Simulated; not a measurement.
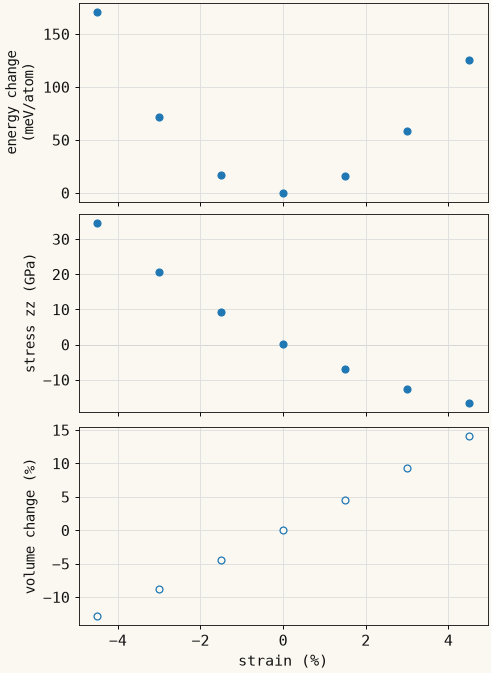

The picture above shows the energy change, stress zz and volume change against strain for Al₃Ru₂, space group I4/mmm (No. 139).

Cell as given: a = 3.073 Å, b = 3.073 Å, c = 14.252 Å, α = 90.00°, β = 90.00°, γ = 90.00°; 10 atoms.

Computed with an electronic-structure code: energy, stress and cell of a relaxed crystal along a series of strains, atoms and what the cell freedom names relaxed within the symmetry; stress is positive in compression; plane waves with PAW datasets, Γ-centred k mesh; energies extrapolated to zero smearing. Level: PBEsol, no spin polarisation.

| setting | value |
| --- | --- |
| wave cutoff | 420 eV |
| k mesh | 12×12×4 |
| occupations | Gaussian |
| smearing width | 0.1 eV |
| strain kind | isotropic |
| cell freedom | cell held, all vectors scaled |

### Is the given structure stable along this path?

Yes: the energy rises on both sides of the starting structure, which is therefore a minimum along this path.

### What does the stress zz do across the range?

It falls from 34.63 GPa at strain −4.5 % to −16.72 GPa at 4.5 %, and changes sign near 0.1 %.

Note: given cell holds a small stress on this mesh.

The computed values:

```csv
strain (%),energy change (meV/atom),stress zz (GPa),volume change (%)
-4.5,171,34.63,-12.90
-3.0,72,20.64,-8.73
-1.5,17,9.29,-4.43
0.0,0,0.28,0.00
1.5,15,-7.00,4.57
3.0,59,-12.62,9.27
4.5,125,-16.72,14.12
```

Wall time of the runs with 10 atoms in the input: PBEsol single point, 13 s; PBEsol relaxation (6 runs), 41 to 49 s each. They ran on one thread of Intel Xeon 6975P-C (Granite Rapids). Launch command: `dft run input.yaml --threads 1 --pin off --max-ram 2560MiB --backend cpu --events-out ev --progress --plain --runs-dir out`. This isn't a like-for-like benchmark. The hosts were shared, and the program was a development build.
